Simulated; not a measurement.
**Ir: a changed input and its effect**

System: Ir (Immm, 2 atoms in the cell).
Method of run 1: DFT, PBE, plane waves, PAW, no spin polarisation.

The structure derives from a Materials Project entry. Text and figures count atoms from 1; the logs count them from 0 in places.

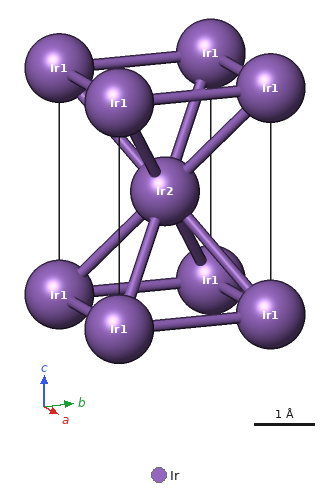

**Figure 1.** The structure as given in the input (ball-and-stick view of the cell of the calculation, seen slightly off an axis; atoms are numbered from 1 in the order of the input). Near neighbours in the crystal (not all of them lie inside the picture): Ir has 12 Ir at 2.65 to 2.75 Å.

## Input file, run 1
```yaml
crystal:
  lattice:
    - [1.8772665207, 1.8772665207, 0.0]
    - [-1.9414869585, 1.9414869585, 0.0]
    - [0.0, 0.0, 3.9116974955]
  atoms:
    - { symbol: Ir, position: [0.0, 0.0, 0.0] }
    - { symbol: Ir, position: [0.5, 0.5, 0.5] }
kpoints:
  mp_grid: { grid: [18, 18, 14] }
hamiltonian:
  xc: pbe
scf:
  occupations: { method: gaussian, width: 0.1 }
  mixing: { algorithm: anderson, beta: 0.1, ndim: 4 }
output:
  forces: true
  eigenvalues: true
  stress: true
```

Launched with:
```bash
dft run input.yaml --threads 1 --pin off --max-ram 2560MiB --backend cpu --events-out ev --progress --plain --runs-dir out
```

Hardware: 1 thread of Arm Neoverse V2, 24 GiB of memory available, shared host.

## Output, shortened to warnings, some set-up lines, iterations and results (run 1)
```
Basis set: ecut = 420 eV, 553 PW (Γ), exchange–correlation on 36×40×54 points (8 copies of the dense FFT grid, shifted against one another)
Symmetry: 16 space group operations
k-points: 800 of 4536
Initial density: superposition of atomic densities (neutral atoms: chi_scale 0, normalization atom), corrected by the library's trained network
[...]
SCF iter   1: F=—  HF=-23870.569990 eV  |F-HF|=—  |Δ(HF+E_count)|=         —  Δρ=4.06e-3  dr2=6.55e-4  ethr=1.77e-3  ⟨swp⟩=4.5  Hψ=64506  notcnv=0
SCF iter   2: F=—  HF=-23870.571256 eV  |F-HF|=—  |Δ(HF+E_count)|=   1.27e-3  Δρ=3.72e-3  dr2=5.52e-4  ethr=1.93e-6  ⟨swp⟩=2.9  Hψ=37538  notcnv=0  κ⁻¹=1.0e0(r=1)
SCF iter   3: F=—  HF=-23870.573017 eV  |F-HF|=—  |Δ(HF+E_count)|=   1.76e-3  Δρ=7.66e-4  dr2=3.20e-5  ethr=1.62e-6  ⟨swp⟩=2.0  Hψ=22487  notcnv=0  κ⁻¹=1.0e-3(r=2)
SCF iter   4: F=—  HF=-23870.573053 eV  |F-HF|=—  |Δ(HF+E_count)|=   3.61e-5  Δρ=3.12e-4  dr2=4.51e-6  ethr=9.40e-8  ⟨swp⟩=2.0  Hψ=22994  notcnv=0  κ⁻¹=2.2e-5(r=3)
SCF iter   5: F=—  HF=-23870.573064 eV  |F-HF|=—  |Δ(HF+E_count)|=   1.07e-5  Δρ=4.53e-5  dr2=1.92e-7  ethr=1.33e-8  ⟨swp⟩=2.2  Hψ=20386  notcnv=0  κ⁻¹=2.5e-6(r=3)
SCF iter   6: F=-23870.573064 eV  HF=-23870.573064 eV  |F-HF|=1.17e-7  |Δ(HF+E_count)|=   7.12e-8  Δρ=3.15e-5  dr2=6.39e-8  ethr=2.94e-10  ⟨swp⟩=4.8  Hψ=57286  notcnv=0
SCF 1 converged in 6 iterations: F = -23870.573064 eV  dr2 = 6.39e-8
SCF converged after 6 iterations
Stability not checked: this state was not tested for a lower state beside it, because the mixer in use, unlike msr1, does not test its closes by its own steps (another_mixer; see scf.mixing.algorithm and scf.lower_state_search)
Free energy (F): -23870.573064 eV
Harris-Foulkes:  -23870.573064 eV  (|F-HF|=1.17e-7)
Internal energy: -23870.563746 eV  (E = F + TS)
E sigma→0 (E₀):  -23870.568405 eV
Entropy (-TS):   -0.009319 eV (-4.659 meV/atom)
Fermi energy:    25.576956 eV
--- Per-component energies (eV) ---
  E_band       = -172.059860
  E_kinetic    = 1246.499128
  E_local      = -2146.415578  (includes V_loc(G=0)·N_el)
  E_nonlocal   = 145.192275
  E_hartree    = 823.528683
  E_xc         = -536.274966
  E_vxc        = -600.659867  (∫ρ·V_xc dr)
  E_paw        = -18446.818408  (= ΣΔE_a)
  E_vpaw       = -463.736803  (= ΣTr[D̂ρ^β])
  E_aug_tail   = 0.000111  (compensation charges beyond the density's cutoff)
  E_ewald      = -4956.274991
  E_smearing   = -0.009319  (= −TS)
  E_closure    = -0.000000  (closes the sum)
  Σ components = -23870.573064   (vs F -23870.573064, Δ=0.00e0)
--- Forces (eV/Å), atoms counted from 1 ---
  atom   1  Ir    -0.00000000     0.00000000     0.00000000
  atom   2  Ir     0.00000000     0.00000000     0.00000000
  max |Σ_I F_I| component: 4.77e-29 eV/Å
--- Stress (GPa, compression-positive) ---
       10.027901      10.026657       0.000000
       10.026657      10.027901       0.000000
        0.000000       0.000000      -0.003653
  P = ⅓ Tr σ = 6.6840 GPa (66.840 kbar)
```

The input of run 2 differs as follows (lines with − go, lines with + come):
```diff
-    - [1.8772665207, 1.8772665207, 0.0]
-    - [-1.9414869585, 1.9414869585, 0.0]
-    - [0.0, 0.0, 3.9116974955]
+    - [1.93532631, 1.93532631, 0.0]
+    - [-1.93532631, 1.93532631, 0.0]
+    - [0.0, 0.0, 3.87065262]
+basis:
+  ecutwfc: 420
-  mixing: { algorithm: anderson, beta: 0.1, ndim: 4 }
```

How does run 2 compare with run 1?

With the same functional and potentials, run 2 lies 26.0 meV per atom lower (other lines of the input change too). The pressure goes from 6.68 to −0.02 GPa. The volume per atom goes from 14.26 to 14.50 Å³. The number of SCF iterations is the same. The irreducible k-points go from 800 to 440. The plane waves at Γ go from 553 to 569. On the same kind of shared host run 2 took about 0.56 times as long.

## Output, shortened to warnings, some set-up lines, iterations and results (run 2)
```
Basis set: ecut = 420 eV, 569 PW (Γ), exchange–correlation on 40×40×54 points (8 copies of the dense FFT grid, shifted against one another)
Symmetry: 32 space group operations
k-points: 440 of 4536
Initial density: superposition of atomic densities (neutral atoms: chi_scale 0, normalization atom), corrected by the library's trained network
[...]
SCF iter   1: F=—  HF=-23870.621890 eV  |F-HF|=—  |Δ(HF+E_count)|=         —  Δρ=3.99e-3  dr2=6.10e-4  ethr=1.77e-3  ⟨swp⟩=4.5  Hψ=35269  notcnv=0
SCF iter   2: F=—  HF=-23870.624372 eV  |F-HF|=—  |Δ(HF+E_count)|=   2.48e-3  Δρ=2.26e-3  dr2=2.08e-4  ethr=1.80e-6  ⟨swp⟩=2.9  Hψ=20847  notcnv=0
SCF iter   3: F=—  HF=-23870.625093 eV  |F-HF|=—  |Δ(HF+E_count)|=   7.21e-4  Δρ=1.43e-4  dr2=1.93e-6  ethr=6.13e-7  ⟨swp⟩=2.0  Hψ=13087  notcnv=0
SCF iter   4: F=—  HF=-23870.625089 eV  |F-HF|=—  |Δ(HF+E_count)|=   3.64e-6  Δρ=5.82e-5  dr2=2.85e-7  ethr=5.69e-9  ⟨swp⟩=1.5  Hψ=10917  notcnv=0
SCF iter   5: F=-23870.625090 eV  HF=-23870.625090 eV  |F-HF|=4.38e-9  |Δ(HF+E_count)|=   3.02e-7  Δρ=5.51e-6  dr2=6.42e-9  ethr=8.39e-10  ⟨swp⟩=2.5  Hψ=13825  notcnv=0
SCF iter   6: F=-23870.625090 eV  HF=-23870.625090 eV  |F-HF|=3.89e-10  |Δ(HF+E_count)|=   1.96e-9  Δρ=2.73e-6  dr2=1.03e-9  ethr=1.89e-11  ⟨swp⟩=2.4  Hψ=29501  notcnv=0
SCF 1 converged in 6 iterations: F = -23870.625090 eV  dr2 = 1.03e-9
SCF converged after 6 iterations
Free energy (F): -23870.625090 eV
Harris-Foulkes:  -23870.625090 eV  (|F-HF|=3.89e-10)
Internal energy: -23870.615851 eV  (E = F + TS)
E sigma→0 (E₀):  -23870.620470 eV
Entropy (-TS):   -0.009239 eV (-4.619 meV/atom)
Fermi energy:    25.045646 eV
--- Per-component energies (eV) ---
  E_band       = -187.711011
  E_kinetic    = 1244.846650
  E_local      = -2183.381652  (includes V_loc(G=0)·N_el)
  E_nonlocal   = 145.040101
  E_hartree    = 834.573222
  E_xc         = -535.676101
  E_vxc        = -599.848288  (∫ρ·V_xc dr)
  E_paw        = -18446.644728  (= ΣΔE_a)
  E_vpaw       = -463.515163  (= ΣTr[D̂ρ^β])
  E_aug_tail   = 0.000107  (compensation charges beyond the density's cutoff)
  E_ewald      = -4929.373450
  E_smearing   = -0.009239  (= −TS)
  E_closure    = 0.000000  (closes the sum)
  Σ components = -23870.625090   (vs F -23870.625090, Δ=0.00e0)
--- Forces (eV/Å), atoms counted from 1 ---
  atom   1  Ir    -0.00000000    -0.00000000     0.00000000
  atom   2  Ir    -0.00000000    -0.00000000    -0.00000000
  max |Σ_I F_I| component: 3.82e-29 eV/Å
--- Stress (GPa, compression-positive) ---
       -0.052088       0.000000       0.000000
       -0.000000      -0.052088       0.000000
        0.000000       0.000000       0.054041
  P = ⅓ Tr σ = -0.0167 GPa (-0.167 kbar)
```

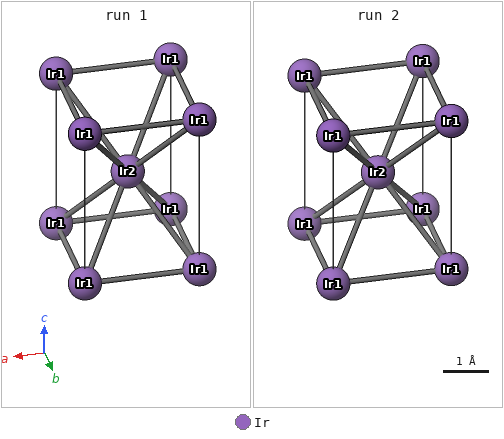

**Figure 2.** The two input geometries at one scale (ball-and-stick view of the cell of the calculation, seen at an oblique angle). The atoms keep their places relative to the cell (all moves are under 0.005 Å). The volume changes by +1.7 %, with a 2.655 → 2.737 Å (+3.1 %), b 2.746 → 2.737 Å (−0.3 %), c 3.912 → 3.871 Å (−1.0 %). Among the contacts that change: Ir1–Ir1 2.655 → 2.737 Å.

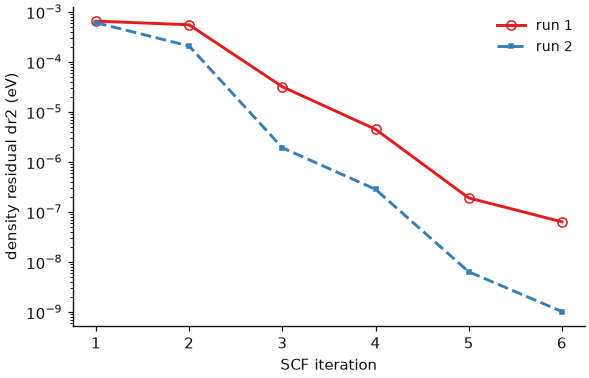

**Figure 3.** Convergence of the two runs: density residual dr2 against the SCF iteration. Run 1 takes 6 iterations in all, and run 2 takes 6.

## The two runs side by side

| quantity | run 1 | run 2 |
| --- | --- | --- |
| outcome | converged | converged |
| free energy per atom (eV) | −11935.2865 | −11935.3125 |
| energy per atom, smearing taken to zero (eV) | −11935.2842 | −11935.3102 |
| gap on the mesh (eV) | 0.00 | 0.00 |
| pressure (GPa) | 6.68 | −0.02 |
| volume per atom (Å³) | 14.26 | 14.50 |
| largest force (eV/Å) | 0.000 | 0.000 |
| SCF iterations | 6 | 6 |
| irreducible k-points | 800 | 440 |
| plane waves at Γ | 553 | 569 |
| wall time (shared host) | 16 s | 8.9 s |

For both runs: Spin–orbit coupling is left out, which matters for Ir.
